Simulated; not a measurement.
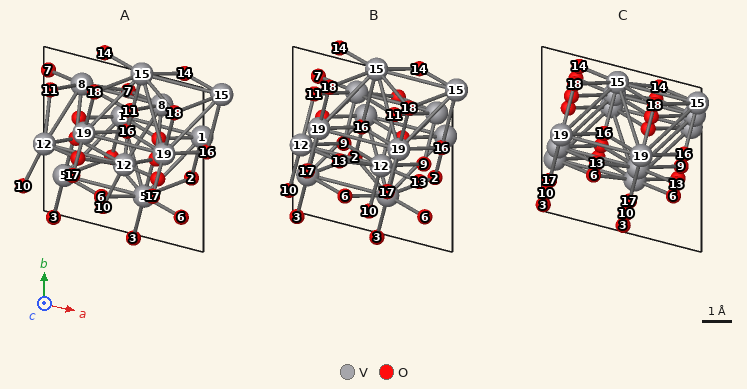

3 geometries from one relaxation of a slab of composition V6O13 (cut from the C2/m phase), in shuffled order. The picture is a ball-and-stick view of the 2 × 1 repeat of the cell, outlined in the plane, without the vacuum, seen along the c axis.

Case: (0 0 1) slab, atoms relaxed. The slab is the (0 0 1) face of V2O5.

Computed with DFT PBE+D3(BJ), scalar-relativistic, plane waves, PAW. Set-up: plane-wave cutoff 420 eV; k-point mesh 10 × 5 × 1; occupations gaussian; smearing width 0.05 eV; no spin polarisation; dipole correction; atoms relaxed in a fixed cell; force threshold 0.02 eV/Å; at most 60 steps.

**Order the frames from highest to lowest energy.**

C, B, A. They are steps 0, 11, 27, at +4.656 eV per cell of the calculation, +0.346 eV per cell of the calculation relative to the last. The largest move relative to the layer's centre is that of a V atom, 1.26 Å within the plane. By element the largest moves are V 1.26 Å, O 1.07 Å. The cell stays as it was. Near-neighbour distances that change, for instance: V–V 3.582 → 3.043 Å, V–V 3.045 → 3.431 Å, O–V 1.839 → 2.218 Å, O–V 2.061 → 2.378 Å. Bond angles that change, for instance: V–O–V 180.0° → 116.7°, V–O–V 88.6° → 106.5°, V–O–V 102.5° → 91.6°. Over 25 accepted moves (27 points after the start) the energy falls by 4.656 eV per cell of the calculation. The largest force component goes from 3.6 to 0.011 eV/Å. 2 steps only repeated the SCF at the same geometry.

Timing: the PBE+D3(BJ) relaxation behind this (19 atoms in its input) needed 34 min (wall time) on 2 threads of Intel Xeon Platinum 8488C (Sapphire Rapids), with a peak memory of 1.4 GiB. The command was `dft run input.yaml --threads 2 --pin off --max-ram 5120MiB --backend cpu --events-out ev --progress --plain --runs-dir out`. The host was shared, and the program was a development build.
